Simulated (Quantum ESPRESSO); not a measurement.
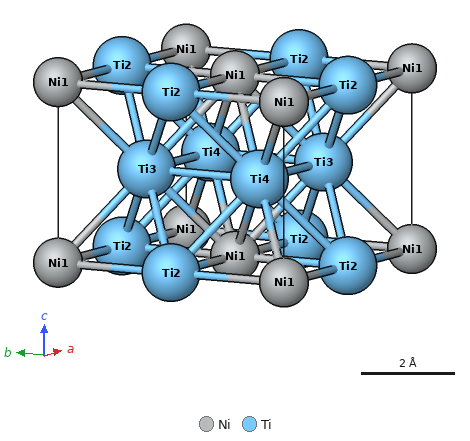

**Figure 1.** The input geometry (ball-and-stick view of the cell 2 times as large as that of the calculation, set on its symmetry axes, seen at an oblique angle; atoms are numbered from 1 in the order of the input). An atom can appear more than once, as a periodic image.

**Geometry relaxation of Ti3Ni (part 1 of 2)**

Ti3Ni (Cmmm, 4 atoms in the cell), computed with Kohn-Sham DFT of a periodic cell, PBEsol, GBRV 1.5 PBEsol, spin-polarised (Quantum ESPRESSO 7.5).

The structure derives from a Materials Project entry.

## The input
```
&CONTROL
  calculation = 'relax'
  prefix = 'pwscf'
  outdir = './tmp'
  pseudo_dir = './pseudo'
  tprnfor = .true.
  tstress = .true.
  disk_io = 'low'
  nstep = 40
  forc_conv_thr = 0.0004
  etot_conv_thr = 1d-05
/
&SYSTEM
  ibrav = 0
  nat = 4
  ntyp = 2
  ecutwfc = 45
  ecutrho = 360
  nbnd = 40
  occupations = 'smearing'
  smearing = 'fd'
  degauss = 0.00367493
  nspin = 2
  starting_magnetization(1) = 0.0556
  starting_magnetization(2) = 0.0833
/
&ELECTRONS
  conv_thr = 8d-10
  electron_maxstep = 120
  mixing_beta = 0.3
/
&IONS
  ion_dynamics = 'bfgs'
/
ATOMIC_SPECIES
Ni    58.6934 ni_pbesol_v1.4.uspp.F.UPF
Ti    47.8670 ti_pbesol_v1.4.uspp.F.UPF
CELL_PARAMETERS bohr
   7.4364030025   -0.0743640300    0.0000000000
  -0.0743640300    7.4364030025    0.0000000000
   0.0000000000    0.0000000000    7.4364030025
ATOMIC_POSITIONS bohr
Ni     0.0000000000    0.0000000000    0.0000000000
Ti     3.6810194862    3.6810194862    0.0000000000
Ti     3.7182015012   -0.0371820150    3.7182015012
Ti    -0.0371820150    3.7182015012    3.7182015012
K_POINTS automatic
3 3 3 0 0 0
```

Launch command:
```bash
OMP_NUM_THREADS=1 mpirun -n 2 pw.x -nk 2 -in pw.in > pw.out
```

## The program's output
```
This program is part of the open-source Quantum ESPRESSO suite
     for quantum simulation of materials; please cite
         "P. Giannozzi et al., J. Phys.:Condens. Matter 21 395502 (2009);
         "P. Giannozzi et al., J. Phys.:Condens. Matter 29 465901 (2017);
         "P. Giannozzi et al., J. Chem. Phys. 152 154105 (2020);
          URL
     in publications or presentations arising from this work. More details at

     Message from routine setup:
     using ibrav=0 with symmetry is DISCOURAGED, use correct ibrav instead

     K-points division:     npool     =       2
     Subspace diagonalization in iterative solution of the eigenvalue problem:
     a serial algorithm will be used

     G-vector sticks info
     --------------------
     sticks:   dense  smooth     PW     G-vecs:    dense   smooth      PW
     Sum        1591     785    227                47431    16775    2551

     Using Slab Decomposition

     bravais-lattice index     =            0
     lattice parameter (alat)  =       7.4368  a.u.
     unit-cell volume          =     411.1926 (a.u.)^3
     number of atoms/cell      =            4
     number of atomic types    =            2
     number of electrons       =        54.00
     number of Kohn-Sham states=           40
     kinetic-energy cutoff     =      45.0000  Ry
     charge density cutoff     =     360.0000  Ry
     scf convergence threshold =      8.0E-10
     mixing beta               =       0.3000
     number of iterations used =            8  plain     mixing
     energy convergence thresh.=      1.0E-05
     force convergence thresh. =      4.0E-04
     Exchange-correlation= SLA  PW   PSX  PSC
                           (   1   4  10   8   0   0   0)
     nstep                     =           40

     celldm(1)=   7.436775  celldm(2)=   0.000000  celldm(3)=   0.000000
     celldm(4)=   0.000000  celldm(5)=   0.000000  celldm(6)=   0.000000

     crystal axes: (cart. coord. in units of alat)
               a(1) = (   0.999950  -0.010000   0.000000 )
               a(2) = (  -0.010000   0.999950   0.000000 )
               a(3) = (   0.000000   0.000000   0.999950 )

     reciprocal axes: (cart. coord. in units 2 pi/alat)
               b(1) = (  1.000150  0.010002 -0.000000 )
               b(2) = (  0.010002  1.000150 -0.000000 )
               b(3) = ( -0.000000 -0.000000  1.000050 )

     PseudoPot. # 1 for Ni read from file:
     ni_pbesol_v1.4.uspp.F.UPF
     Pseudo is Ultrasoft + core correction, Zval = 18.0
     Generated by new atomic code, or converted to UPF format
     Using radial grid of  865 points,  6 beta functions with:
                l(1) =   0
                l(2) =   0
                l(3) =   1
                l(4) =   1
                l(5) =   2
                l(6) =   2
     Q(r) pseudized with 10 coefficients,  rinner =    0.980   0.980   0.980
                                                       0.980   0.980

     PseudoPot. # 2 for Ti read from file:
     ti_pbesol_v1.4.uspp.F.UPF
     Pseudo is Ultrasoft + core correction, Zval = 12.0
     Generated by new atomic code, or converted to UPF format
     Using radial grid of  851 points,  6 beta functions with:
                l(1) =   0
                l(2) =   0
                l(3) =   1
                l(4) =   1
                l(5) =   2
                l(6) =   2
     Q(r) pseudized with  6 coefficients,  rinner =    1.000   1.000   1.000
                                                       1.000   1.000

     atomic species   valence    mass     pseudopotential
     Ni               18.00    58.69340     Ni( 1.00)
     Ti               12.00    47.86700     Ti( 1.00)

     Starting magnetic structure
     atomic species   magnetization
     Ni              0.056
     Ti              0.083

      8 Sym. Ops., with inversion, found

   Cartesian axes

     site n.     atom                  positions (alat units)
         1        Ni     tau(   1) = (   0.0000000   0.0000000   0.0000000  )
         2        Ti     tau(   2) = (   0.4949753   0.4949753   0.0000000  )
         3        Ti     tau(   3) = (   0.4999750  -0.0049998   0.4999750  )
         4        Ti     tau(   4) = (  -0.0049998   0.4999750   0.4999750  )

     number of k points=     8  Fermi-Dirac smearing, width (Ry)=  0.0037
                       cart. coord. in units 2pi/alat
        k(    1) = (   0.0000000   0.0000000   0.0000000), wk =   0.0370370
        k(    2) = (   0.0000000   0.0000000   0.3333500), wk =   0.0740741
        k(    3) = (   0.0033338   0.3333833   0.0000000), wk =   0.1481481
        k(    4) = (   0.0033338   0.3333833   0.3333500), wk =   0.2962963
        k(    5) = (   0.3367172   0.3367172   0.0000000), wk =   0.0740741
        k(    6) = (   0.3367172   0.3367172   0.3333500), wk =   0.1481481
        k(    7) = (   0.3300495  -0.3300495   0.0000000), wk =   0.0740741
        k(    8) = (   0.3300495  -0.3300495   0.3333500), wk =   0.1481481

     Dense  grid:    47431 G-vectors     FFT dimensions: (  45,  45,  45)

     Smooth grid:    16775 G-vectors     FFT dimensions: (  32,  32,  32)

     Check: negative core charge=   -0.000016
     Generating pointlists ...
     new r_m :   0.2888 (alat units)  2.1474 (a.u.) for type    1
     new r_m :   0.2888 (alat units)  2.1474 (a.u.) for type    2

     Initial potential from superposition of free atoms

     starting charge      48.9999, renormalised to      54.0000

     negative rho (up, down):  2.515E-03 2.128E-03
     Starting wfcs are   43 randomized atomic wfcs

     Self-consistent Calculation

     iteration #  1     ecut=    45.00 Ry     beta= 0.30
     Davidson diagonalization with overlap
     ethr =  1.00E-02,  avg # of iterations =  6.6

     negative rho (up, down):  1.712E-03 1.717E-03

     total energy              =    -681.82875182 Ry
     estimated scf accuracy    <      64.98096945 Ry

     total magnetization       =     0.64 Bohr mag/cell
     absolute magnetization    =     0.67 Bohr mag/cell

     iteration #  2     ecut=    45.00 Ry     beta= 0.30
     Davidson diagonalization with overlap
     ethr =  1.00E-02,  avg # of iterations =  3.7

     negative rho (up, down):  2.190E-03 2.215E-03

     total energy              =    -700.05628748 Ry
     estimated scf accuracy    <      33.65867680 Ry

     total magnetization       =     0.62 Bohr mag/cell
     absolute magnetization    =     0.63 Bohr mag/cell

     iteration #  3     ecut=    45.00 Ry     beta= 0.30
     Davidson diagonalization with overlap
     ethr =  1.00E-02,  avg # of iterations =  2.4

     negative rho (up, down):  2.248E-03 2.640E-03

     total energy              =    -698.38918512 Ry
     estimated scf accuracy    <       7.33551065 Ry

     total magnetization       =     1.06 Bohr mag/cell
     absolute magnetization    =     1.09 Bohr mag/cell

     iteration #  4     ecut=    45.00 Ry     beta= 0.30
     Davidson diagonalization with overlap
     ethr =  1.00E-02,  avg # of iterations =  2.6

     negative rho (up, down):  1.533E-03 2.033E-03

     total energy              =    -696.00312885 Ry
     estimated scf accuracy    <      53.85207889 Ry

     total magnetization       =     0.97 Bohr mag/cell
     absolute magnetization    =     0.99 Bohr mag/cell

     iteration #  5     ecut=    45.00 Ry     beta= 0.30
     Davidson diagonalization with overlap
     ethr =  1.00E-02,  avg # of iterations =  2.6

     negative rho (up, down):  8.315E-04 1.761E-03

     total energy              =    -700.64007964 Ry
     estimated scf accuracy    <       2.72443840 Ry

     total magnetization       =     1.27 Bohr mag/cell
     absolute magnetization    =     1.29 Bohr mag/cell

     iteration #  6     ecut=    45.00 Ry     beta= 0.30
     Davidson diagonalization with overlap
     ethr =  5.05E-03,  avg # of iterations =  1.0

     negative rho (up, down):  3.128E-04 1.584E-03

     total energy              =    -700.51766075 Ry
     estimated scf accuracy    <       1.22314526 Ry

     total magnetization       =     1.33 Bohr mag/cell
     absolute magnetization    =     1.33 Bohr mag/cell

     iteration #  7     ecut=    45.00 Ry     beta= 0.30
     Davidson diagonalization with overlap
     ethr =  2.27E-03,  avg # of iterations =  1.0

     negative rho (up, down):  5.667E-05 1.488E-03

     total energy              =    -700.53229229 Ry
     estimated scf accuracy    <       0.16457549 Ry

     total magnetization       =     1.21 Bohr mag/cell
     absolute magnetization    =     1.21 Bohr mag/cell

     iteration #  8     ecut=    45.00 Ry     beta= 0.30
     Davidson diagonalization with overlap
     ethr =  3.05E-04,  avg # of iterations =  1.3

     negative rho (up, down):  1.658E-04 1.474E-03

     total energy              =    -700.54473354 Ry
     estimated scf accuracy    <       0.00458070 Ry

     total magnetization       =     0.98 Bohr mag/cell
     absolute magnetization    =     0.98 Bohr mag/cell

     iteration #  9     ecut=    45.00 Ry     beta= 0.30
     Davidson diagonalization with overlap
     ethr =  8.48E-06,  avg # of iterations =  3.6

     negative rho (up, down):  2.946E-04 1.503E-03

     total energy              =    -700.54473309 Ry
     estimated scf accuracy    <       0.01647822 Ry

     total magnetization       =     0.97 Bohr mag/cell
     absolute magnetization    =     0.97 Bohr mag/cell

     iteration # 10     ecut=    45.00 Ry     beta= 0.30
     Davidson diagonalization with overlap
     ethr =  8.48E-06,  avg # of iterations =  2.3

     negative rho (up, down):  4.529E-04 1.478E-03

     total energy              =    -700.54663183 Ry
     estimated scf accuracy    <       0.00300433 Ry

     total magnetization       =     0.95 Bohr mag/cell
     absolute magnetization    =     0.95 Bohr mag/cell

     iteration # 11     ecut=    45.00 Ry     beta= 0.30
     Davidson diagonalization with overlap
     ethr =  5.56E-06,  avg # of iterations =  1.9

     negative rho (up, down):  5.344E-04 1.445E-03

     total energy              =    -700.54685748 Ry
     estimated scf accuracy    <       0.01414525 Ry

     total magnetization       =     0.83 Bohr mag/cell
     absolute magnetization    =     0.83 Bohr mag/cell

     iteration # 12     ecut=    45.00 Ry     beta= 0.30
     Davidson diagonalization with overlap
     ethr =  5.56E-06,  avg # of iterations =  1.5

     negative rho (up, down):  6.197E-04 1.378E-03

     total energy              =    -700.54679962 Ry
     estimated scf accuracy    <       0.01018455 Ry

     total magnetization       =     0.76 Bohr mag/cell
     absolute magnetization    =     0.76 Bohr mag/cell

     iteration # 13     ecut=    45.00 Ry     beta= 0.30
     Davidson diagonalization with overlap
     ethr =  5.56E-06,  avg # of iterations =  1.0

     negative rho (up, down):  6.390E-04 1.353E-03

     total energy              =    -700.54656806 Ry
     estimated scf accuracy    <       0.00545740 Ry

     total magnetization       =     0.67 Bohr mag/cell
     absolute magnetization    =     0.67 Bohr mag/cell

     iteration # 14     ecut=    45.00 Ry     beta= 0.30
     Davidson diagonalization with overlap
     ethr =  5.56E-06,  avg # of iterations =  1.0

     negative rho (up, down):  7.372E-04 1.244E-03

     total energy              =    -700.54662908 Ry
     estimated scf accuracy    <       0.00082495 Ry

     total magnetization       =     0.65 Bohr mag/cell
     absolute magnetization    =     0.65 Bohr mag/cell

     iteration # 15     ecut=    45.00 Ry     beta= 0.30
     Davidson diagonalization with overlap
     ethr =  1.53E-06,  avg # of iterations =  1.4

     negative rho (up, down):  7.559E-04 1.208E-03

     total energy              =    -700.54677524 Ry
     estimated scf accuracy    <       0.00027692 Ry

     total magnetization       =     0.49 Bohr mag/cell
     absolute magnetization    =     0.49 Bohr mag/cell

     iteration # 16     ecut=    45.00 Ry     beta= 0.30
     Davidson diagonalization with overlap
     ethr =  5.13E-07,  avg # of iterations =  1.5

     negative rho (up, down):  7.684E-04 1.193E-03

     total energy              =    -700.54681077 Ry
     estimated scf accuracy    <       0.00002318 Ry

     total magnetization       =     0.44 Bohr mag/cell
     absolute magnetization    =     0.44 Bohr mag/cell

     iteration # 17     ecut=    45.00 Ry     beta= 0.30
     Davidson diagonalization with overlap
     ethr =  4.29E-08,  avg # of iterations =  2.1

     negative rho (up, down):  7.987E-04 1.168E-03

     total energy              =    -700.54681450 Ry
     estimated scf accuracy    <       0.00001213 Ry

     total magnetization       =     0.42 Bohr mag/cell
     absolute magnetization    =     0.42 Bohr mag/cell

     iteration # 18     ecut=    45.00 Ry     beta= 0.30
     Davidson diagonalization with overlap
     ethr =  2.25E-08,  avg # of iterations =  2.4

     negative rho (up, down):  8.251E-04 1.147E-03

     total energy              =    -700.54682714 Ry
     estimated scf accuracy    <       0.00000295 Ry

     total magnetization       =     0.37 Bohr mag/cell
     absolute magnetization    =     0.37 Bohr mag/cell

     iteration # 19     ecut=    45.00 Ry     beta= 0.30
     Davidson diagonalization with overlap
     ethr =  5.46E-09,  avg # of iterations =  2.0

     negative rho (up, down):  8.440E-04 1.130E-03

     total energy              =    -700.54683787 Ry
     estimated scf accuracy    <       0.00000211 Ry

     total magnetization       =     0.32 Bohr mag/cell
     absolute magnetization    =     0.32 Bohr mag/cell

     iteration # 20     ecut=    45.00 Ry     beta= 0.30
     Davidson diagonalization with overlap
     ethr =  3.91E-09,  avg # of iterations =  2.0

     negative rho (up, down):  8.855E-04 1.095E-03

     total energy              =    -700.54682523 Ry
     estimated scf accuracy    <       0.00000183 Ry

     total magnetization       =     0.29 Bohr mag/cell
     absolute magnetization    =     0.29 Bohr mag/cell

     iteration # 21     ecut=    45.00 Ry     beta= 0.30
     Davidson diagonalization with overlap
     ethr =  3.39E-09,  avg # of iterations =  2.8

     negative rho (up, down):  9.284E-04 1.046E-03

     total energy              =    -700.54681473 Ry
     estimated scf accuracy    <       0.00000096 Ry

     total magnetization       =     0.22 Bohr mag/cell
     absolute magnetization    =     0.22 Bohr mag/cell

     iteration # 22     ecut=    45.00 Ry     beta= 0.30
     Davidson diagonalization with overlap
     ethr =  1.77E-09,  avg # of iterations =  3.0

     negative rho (up, down):  9.612E-04 1.007E-03

     total energy              =    -700.54683163 Ry
     estimated scf accuracy    <       0.00000078 Ry
```

Timing: the PBEsol relaxation behind this (4 atoms in its input) took 59 s on 2 MPI ranks of Intel Xeon at 2.7 GHz. The host was shared with other jobs.
